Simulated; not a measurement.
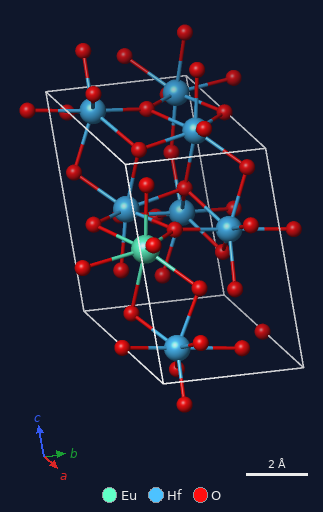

Starting structure of a defect cell of composition EuHf₇O₁₆ (cell charge −2). A ball-and-stick model of the cell of the calculation (origin shifted), seen from a free direction.

Computed with DFT PBE+U, scalar-relativistic, plane waves, PAW.

Settings: plane-wave cutoff 420 eV; k-point mesh 2 × 2 × 2; occupations gaussian; smearing width 0.02 eV; mesh shifted by (0.5, 0.5, 0.5); U Eu 6.0 eV; collinear spin; atoms relaxed in a fixed cell; force threshold 0.03 eV/Å; at most 40 steps.

```xyz
24
Lattice="4.2678 0.0000 5.2715 -5.1609 5.2121 0.0054 -5.1609 -5.2121 0.0054" Properties=species:S:1:pos:R:3 pbc="T T T"
Eu   -4.3715    2.4580    3.7483
Hf   -4.3496   -2.8146    3.7563
Hf    3.0393   -0.2051    4.1929
Hf   -2.1972   -0.1796    4.1772
Hf   -1.6754    2.8200    1.5286
Hf   -1.7411   -2.3773    1.5476
Hf   -3.9105    0.2246    1.1011
Hf   -9.0554    0.2126    1.1201
O     1.5212   -1.2404    5.2723
O    -3.7179   -1.3452    5.1739
O    -2.7011    1.2085    2.6664
O    -2.7770   -3.9088    2.7884
O    -2.3304    1.3699    0.0958
O    -7.4670    1.2949    0.1895
O    -3.1560    4.0269    2.4956
O    -3.4060   -1.2653    2.5431
O    -5.1946    1.6766    1.7252
O    -5.1077   -3.5049    1.8279
O    -5.6067   -0.9381    0.7804
O    -0.4183   -0.9545    0.8407
O    -0.9486    3.4456    3.4781
O    -1.0856   -1.6461    3.3853
O    -5.5876    0.7814    4.5152
O    -0.4037    0.8610    4.4370
```

### Predict the outcome.

O22 moves most: 0.21 Å along [1 1 3]. By element the largest moves are O 0.21 Å, Hf 0.05 Å, Eu 0.03 Å. The cell stays as it was. Near-neighbour distances that change, for instance: Hf6–O16 2.236 → 2.374 Å, Eu1–O11 2.350 → 2.461 Å, Eu1–O17 2.320 → 2.412 Å, Eu1–O22 2.207 → 2.287 Å. Among the angles between lasting bonds that change: Hf4–O16–Hf6 99.2° → 94.7°, Eu1–O22–Hf4 140.8° → 136.3°, Hf6–O9–Hf7 103.9° → 107.8°. The energy falls by 0.467 eV per cell of the calculation in 5 accepted moves (6 points after the start). The largest force component goes from 1.6 to 0.023 eV/Å. 1 step only repeated the SCF at the same geometry. The run took 78 s on 8 threads of Arm Neoverse V1, on a shared host, peak memory 2.2 GiB.

After the run, drawn alike:

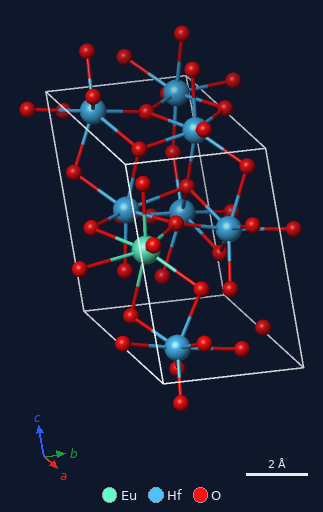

Limits of the set-up: the periodic images lie only 6.8 Å apart, so the values are limited by the cell's size; the cell is charged, on a uniform background, and energies carry no finite-size correction.
